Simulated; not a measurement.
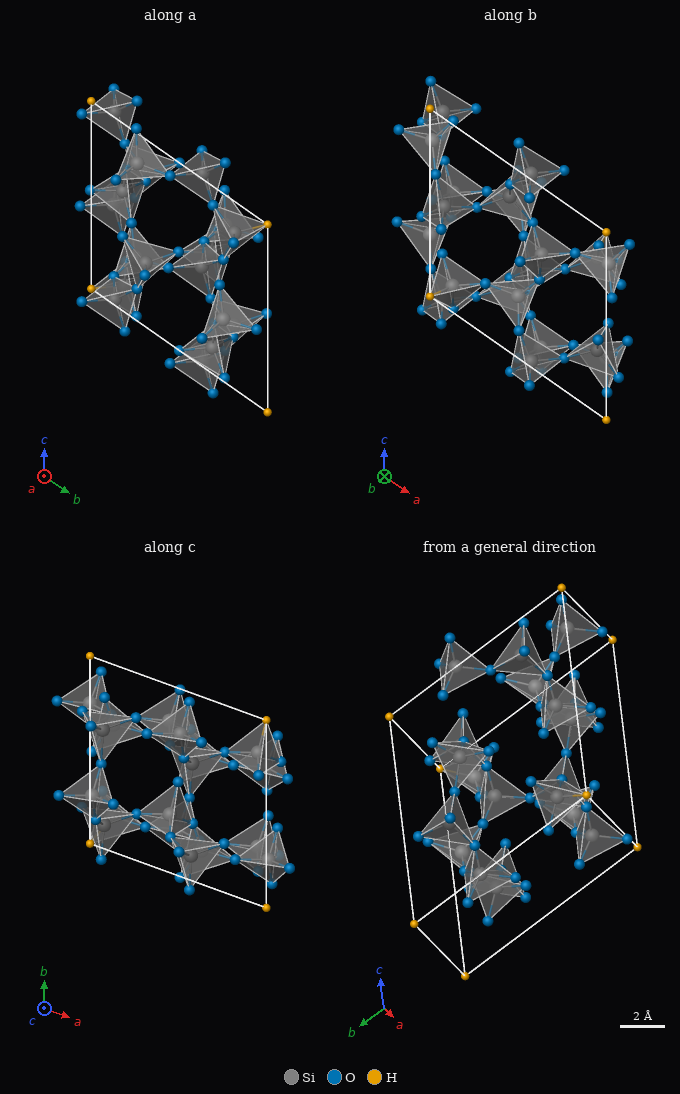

Drawn in the polyhedral manner and seen along the a axis, along the b axis, along the c axis and from a general direction. The parallelepiped is the cell (the run's own, in a reduced setting). Some atoms of the next cells are drawn as well.

Unit-cell dimensions: a = 9.820 Å, b = 9.820 Å, c = 9.821 Å, α = 119.35°, β = 119.35°, γ = 91.12°.

The composition is Si₁₆HO₃₁.

What does the coordination shell of O look like?

Each O has two Si in a bent arrangement at about 1.6 Å.

In how many dimensions do the bonds extend?

The bonds build a three-dimensional framework.

The initial geometry was a structure listed in the Materials Project, repeated into a supercell with a point defect put in. Earlier steps of the study may have refined or changed the cell and positions. It was run through an electronic-structure code as a DFT input.

At this level of theory the cell isn't at rest (compressed, at 5 GPa and force components up to 2.4 eV/Å), so its distances can differ from those at equilibrium, the more so the softer the solid.

Timing: the run behind this (48 atoms in its input) took 2 min of wall time on 4 threads of Arm Neoverse V1. Command: `dft run input.yaml --threads 4 --pin off --max-ram 8192MiB --backend cpu --events-out ev --progress --plain --runs-dir out`. The host was shared, so the time is rough. The program was a development build.
